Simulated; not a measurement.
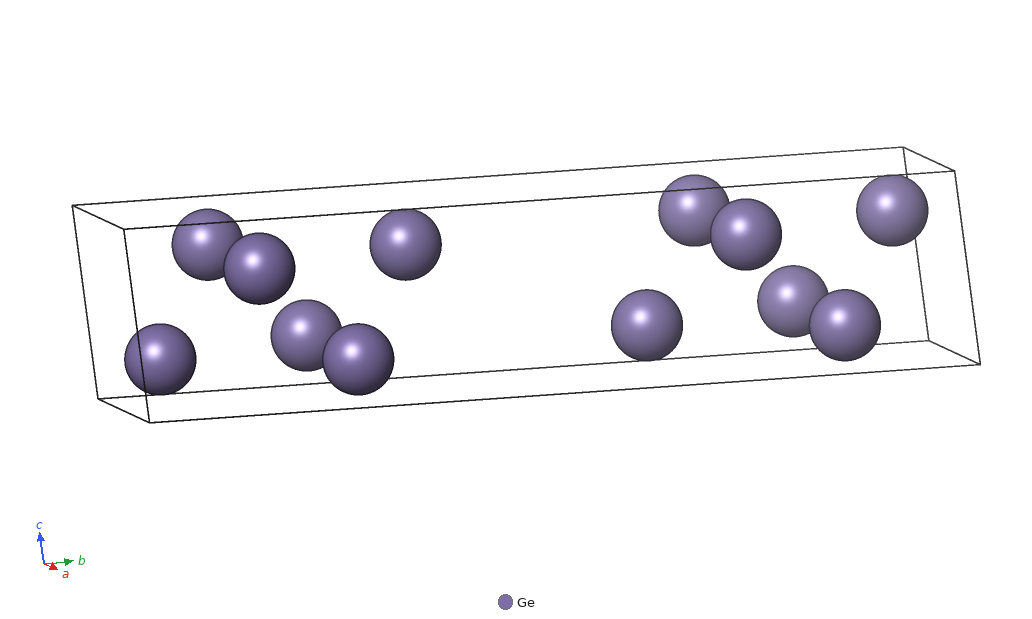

Crystal structure, spheres-only style, seen slightly off an axis. The conventional unit cell is drawn as a box.

### What is the number of atoms per cell?

8 (germanium), counting shared atoms by their share.

### State the lattice type.

Primitive monoclinic.

### Give the space group.

P2/c (No. 13), with Ge on 2f, Ge on 2e, Ge on 2f and Ge on 2e.

The structure comes from a structure listed in the Materials Project. The crystal was then opened or pressed together across a cut. It was run through an electronic-structure code as a DFT input.

The PBEsol single point behind this (8 atoms in its input) took 51 s of wall time on 2 threads of AMD EPYC 9R45 (Zen 5), with a peak memory of 3.5 GiB. The host was shared, and the program was a development build.
